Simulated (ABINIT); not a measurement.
This input was run:

```
# Datasets: ground state, then fixed potential
ndtset 2

# Pseudopotentials
pp_dirpath "./"
pseudos "Ga.GGA_PBE-JTH.xml, Al.GGA_PBE-JTH.xml, N.GGA_PBE-JTH.xml"

# Structure
acell 5.9437227819 5.9437227817 9.631733236
rprim
     1.0000000000     0.0000000000     0.0000000000
    -0.5000000000     0.8660254038     0.0000000000
     0.0000000000     0.0000000000     1.0000000000
ntypat 3
znucl 31 13 7
natom 4
typat 1 2 3 3
xred
     0.6666666667     0.3333333333     0.4971742100
     0.0000000000     0.0000000000     0.9992637700
     0.0000000000     0.0000000000     0.6281583900
     0.6666666667     0.3333333333     0.1118036400

# Plane-wave basis
ecut 31.0
pawecutdg 53.0

# Exchange and correlation
ixc -497498
usekden 1
pawxcdev 0

# Bands and occupations
occopt 3
tsmear 0.05 eV

# SCF cycle
nstep 100

# Output
iomode 3
prtwf 0
prteig 0
prtebands 0
prtden1 1
prtkden1 1
prtvha1 1
prtvclmb1 1
prtpot1 1

# Dataset 1
kptopt1 1
ngkpt1 10 10 5
nshiftk1 1
shiftk1 0.0 0.0 0.0
nband1 17
tolvrs1 1.0e-7

# Dataset 2: bands along G-M-K-G-A-L-H-A
iscf2 -2
getden2 1
getkden2 1
nband2 23
nbdbuf2 4
tolwfr2 1.0e-11
kptopt2 -7
ndivsm2 6
prteig2 1
prtvol2 -3
kptbounds2
     0.0000000000     0.0000000000     0.0000000000
     0.5000000000     0.0000000000     0.0000000000
     0.3333333333     0.3333333333     0.0000000000
     0.0000000000     0.0000000000     0.0000000000
     0.0000000000     0.0000000000     0.5000000000
     0.5000000000     0.0000000000     0.5000000000
     0.3333333333     0.3333333333     0.5000000000
     0.0000000000     0.0000000000     0.5000000000
```

System: AlGaN$_{2}$, space group P3m1, 4 atoms in the cell.

Computed with ABINIT: r2SCAN, JTH PAW PBE v2.0, no spin polarisation, no spin-orbit coupling, 10×10×5 k mesh, 844 eV cutoff, Fermi-Dirac smearing of 0.05 eV.

Predict the main features of the band structure. The path is Γ–M–K–Γ–A–L–H–A.

A wide-gap semiconductor or insulator. The gap along this path is 3.36 eV and direct: both edges lie at Γ. Two bands meet at the valence-band top at Γ: it is doubly degenerate (spin aside). The next level lies only 0.14 eV lower. The top valence band spans 2.7 eV and the lowest conduction band 3.8 eV. The direct gaps are 6.75 eV at M, 3.36 eV at Γ and 5.68 eV at A.

The PAW data sets were made with another functional. LDA, GGA and most meta-GGA functionals understate gaps. The cell comes from a database of computed structures, and whether it is the stable form of this composition wasn't checked.

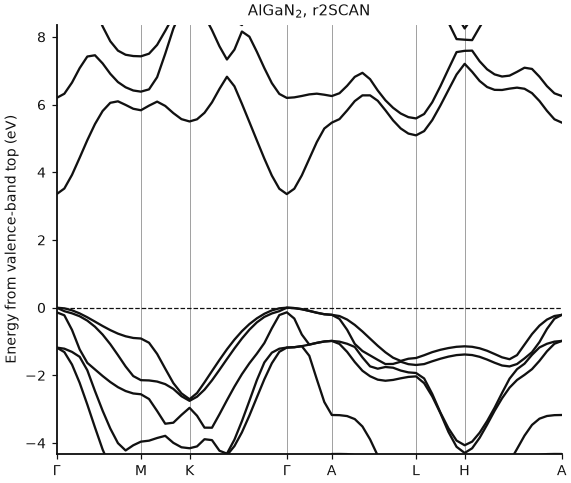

Band structure. Energies are counted from the top of the valence band. The path runs straight from each named point to the next.

The r2SCAN band structure behind this (4 atoms in its input) took 6.1 min of wall time on one thread of Arm Neoverse V2. Launch command: `abinit run.abi > log 2>&1`. The host was shared, so the time is rough.
